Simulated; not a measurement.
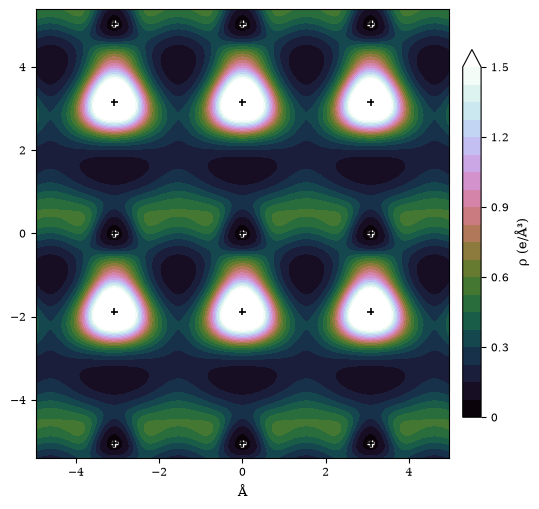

The valence charge density (pseudo) on a plane through atoms (crosses mark nuclei in the plane).

These are results of DFT r2SCAN, scalar-relativistic, plane waves, PAW, not measurements.

Candidates:
A. HgTe, a = 6.57 Å, b = 6.57 Å, c = 6.57 Å, α = 90.00°, β = 90.00°, γ = 90.00°. Space group F-43m.
B. SiC, a = 3.08 Å, b = 3.08 Å, c = 10.08 Å, α = 90.00°, β = 90.00°, γ = 120.00°. Space group P6₃mc; a structure from a database of computed crystals, not necessarily the ambient phase.
C. MoSeS (slab), a = 3.22 Å, b = 3.22 Å, c = 32.00 Å, α = 90.00°, β = 90.00°, γ = 120.00°. Computed without spin polarisation.

Question: Which system is this?

Answer: Candidate B: SiC on the (010) plane of the conventional cell, which holds Si and C. Si–C (1.89 Å): the density is about 0.89 e/Å³ at the midpoint.

Timing: 3 timed runs behind this (inputs of 2 to 8 atoms) took 11 to 58 s of wall time each, on 2 to 4 threads of Arm Neoverse V1 or Arm Neoverse V2. The hosts were shared, so the times are rough. The program was a development build.
